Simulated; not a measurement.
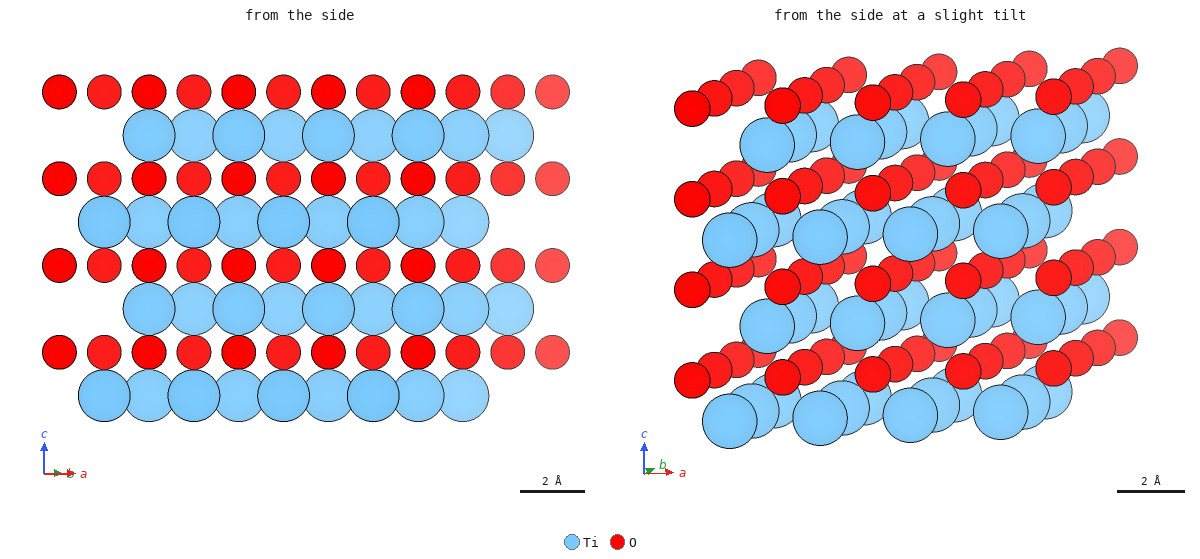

A spheres-only picture of a periodic slab, seen from the side and from the side at a slight tilt. The surface normal points up in side views; the vacuum is left out. 4×3 cells are drawn in the plane, with atoms at the edges repeated.

The cell holds 4 Ti, 4 O.

> Are the two faces alike, and what ends them?

The top face ends in O, the bottom face in Ti. The faces differ, so the slab can carry a dipole.

> What height do the atoms span?

About 10 Å from the lowest to the highest atom.

> What is the stacking of atomic planes, top to bottom?

Eight planes: O / Ti / O / Ti / O / Ti / O / Ti.

Starting structure: a structure listed in the Materials Project. The crystal was then opened or pressed together across a cut. The program was used for an electronic-structure calculation on it.

At this level of theory the run's own cell isn't at rest (forces up to 5.3 eV/Å), so its distances can differ from those at equilibrium, the more so the softer the solid.

Time and hardware: the PBEsol single point behind this (8 atoms in its input) took 45 s of wall time on 2 threads of Intel Xeon 6975P-C (Granite Rapids), with a peak memory of 0.92 GiB. The host was shared, so the time is rough. The program was a development build.
